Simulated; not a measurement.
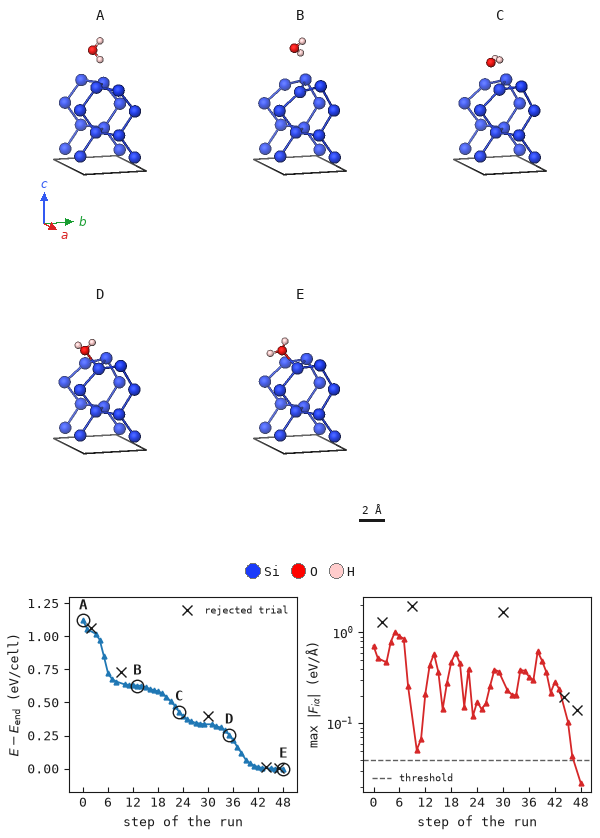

Frames of a constrained relaxation of a slab of composition Si$_{16}$H$_{2}$O (cut from the Fd-3m phase), marked on the history of the run. Style: ball-and-stick. Shown: the cell of the calculation, outlined in the plane, without the vacuum (origin shifted), slightly off an axis.

Case: 1 H2O a cell, upright, over a bridge Si-Si site. The slab is the (1 1 0) face of Si with H2O on it. 8 atoms are held fixed.

Theory: DFT PBE+D3(BJ), scalar-relativistic, plane waves, PAW.

The input:
```yaml
crystal:
  lattice:
    - [7.6671877233, 0.0, 0.0]
    - [0.0, 5.4215204318, 0.0]
    - [0.0, 0.0, 25.3164907925]
  atoms:
    - { symbol: Si, position: [0.25, 0.0, 0.3159995619] }
    - { symbol: Si, position: [0.75, 0.0, 0.3159995619] }
    - { symbol: Si, position: [0.5, 0.25, 0.3159995619] }
    - { symbol: Si, position: [0.0, 0.25, 0.3159995619] }
    - { symbol: Si, position: [0.5, 0.5, 0.3917129357] }
    - { symbol: Si, position: [0.0, 0.5, 0.3917129357] }
    - { symbol: Si, position: [0.75, 0.75, 0.3917129357] }
    - { symbol: Si, position: [0.25, 0.75, 0.3917129357] }
    - { symbol: Si, position: [0.75, 0.0036677553, 0.4679304438] }
    - { symbol: Si, position: [0.25, 0.0036677553, 0.4679304438] }
    - { symbol: Si, position: [0.0, 0.2463322447, 0.4679304438] }
    - { symbol: Si, position: [0.5, 0.2463322447, 0.4679304438] }
    - { symbol: Si, position: [0.0, 0.5080634537, 0.539568104] }
    - { symbol: Si, position: [0.5, 0.5080634537, 0.539568104] }
    - { symbol: Si, position: [0.25, 0.7419365463, 0.539568104] }
    - { symbol: Si, position: [0.75, 0.7419365463, 0.539568104] }
    - { symbol: O, position: [0.3448310104, 0.5216544709, 0.6550264439] }
    - { symbol: H, position: [0.375, 0.625, 0.6240979868] }
    - { symbol: H, position: [0.375, 0.625, 0.685958851] }
basis:
  ecutwfc: 420
kpoints:
  mp_grid: { grid: [2, 3, 1] }
hamiltonian:
  xc: pbe
  dispersion: d3bj
scf:
  occupations: { method: gaussian, width: 0.05 }
output:
  forces: true
  eigenvalues: true
  write_density: true
  write_potential: true
  elf: true
  volumetric_format: npy
relax:
  adjacent_minimum: "off"
  f_tol: 0.04
  max_steps: 100
  constraints: [{ sites: [0, 1, 2, 3, 4, 5, 6, 7] }]
efield:
  axis: 3
  dipole_correction: true
  ramp_width: 0.04
```

Command:
```bash
dft run input.yaml --threads 2 --pin off --max-ram 5120MiB --backend cpu --events-out ev --progress --plain --runs-dir out
```

Describe the path.

The largest move is that of H18, 2.83 Å at 68° to the normal (−c side). By element the largest moves are H 2.83 Å, O 2.16 Å, Si 0.46 Å. The cell stays as it was. Near-neighbour distances that change, for instance: Si14–O17 3.157 → 1.965 Å, Si14–Si16 2.298 → 2.373 Å, Si14–Si15 2.298 → 2.355 Å, Si10–Si15 2.303 → 2.354 Å. New near contacts form: Si14–O17 (3.16 → 1.97 Å). Bond angles that change, for instance: Si9–Si16–Si13 109.9° → 88.6°, Si10–Si15–Si13 109.9° → 91.7°, Si9–Si16–Si14 109.9° → 96.5°. Over 43 accepted moves (48 points after the start) the energy falls by 1.120 eV per cell of the calculation. Largest force component left free by the constraints: 0.71 eV/Å at the start, 0.022 eV/Å at the end. The line search rejected the trial steps at points 2, 9, 30, 44, 47 of the run, counted from 0. The run took 14 min on 2 threads of Arm Neoverse V1 (shared host), peak memory 1.2 GiB. From step 0 to 13: H19 moves most (0.74 Å), energy −0.493 eV per cell of the calculation. From step 13 to 23: H19 moves most (1.71 Å), energy −0.197 eV per cell of the calculation. From step 23 to 35: H18 moves most (1.61 Å), energy −0.174 eV per cell of the calculation. From step 35 to 48: H19 moves most (1.44 Å), energy −0.257 eV per cell of the calculation.

```csv
step,"E − E(0), meV/atom","largest force component, eV/Å",note
0,0.00,0.7103,
1,-3.47,0.5202,
2,-3.05,1.2975,rejected
3,-5.27,0.4687,
4,-7.69,0.7884,
5,-14.22,1.0217,
6,-21.05,0.9077,
7,-23.40,0.8542,
8,-24.33,0.2547,
9,-20.44,1.9707,rejected
10,-25.45,0.0512,
12,-25.82,0.2127,
14,-26.03,0.5792,
16,-27.23,0.1432,
18,-28.20,0.4720,
20,-30.35,0.4581,
22,-33.89,0.3996,
24,-38.07,0.1730,
26,-40.16,0.1658,
28,-41.02,0.3910,
30,-38.03,1.6692,rejected
32,-42.09,0.2071,
34,-43.60,0.3872,
36,-47.57,0.3261,
38,-52.68,0.6189,
40,-56.83,0.3667,
42,-58.32,0.2864,
44,-58.34,0.1955,rejected
46,-58.94,0.0435,
48,-58.96,0.0218,
```

Limits of the set-up: the periodic images lie only 5.4 Å apart, so the values are limited by the cell's size.
